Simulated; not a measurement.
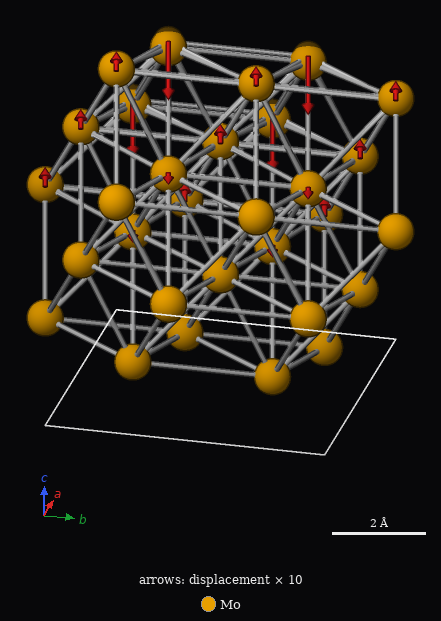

A constrained relaxation of a slab of composition Mo (cut from the Im-3m phase). The starting structure is drawn faded, the final one solid; red arrows show the displacements, magnified 10 times.

A ball-and-stick model of the cell of the calculation, outlined in the plane, without the vacuum, seen from a free direction.

Case: clean slab, lower planes held. The slab is the (1 0 0) face of Mo. 8 atoms are held fixed.

Theory: DFT PBE+D3(BJ), scalar-relativistic, plane waves, PAW. (plane-wave cutoff 420 eV; k-point mesh 3 × 3 × 1; occupations gaussian; smearing width 0.1 eV; no spin polarisation; dipole correction; atoms relaxed in a fixed cell; force threshold 0.03 eV/Å; at most 70 steps)

> Describe the change and its energy.

The largest moves, 0.14 Å, are those of Mo atoms. The lattice vectors keep their values. Near-neighbour distances that change, for instance: Mo–Mo 3.130 → 3.018 Å, Mo–Mo 2.711 → 2.607 Å, Mo–Mo 3.130 → 3.178 Å, Mo–Mo 2.711 → 2.756 Å. Over 4 geometry steps the energy falls by 0.508 eV per cell of the calculation. Largest force component left free by the constraints: 1.2 eV/Å at the start, 0.004 eV/Å at the end. Cost: 2.4 min on 4 threads of Intel(R) Xeon(R) Processor @ 2.50GHz (Skylake/Cascade Lake), with other jobs on the host, peak memory 2 GiB.
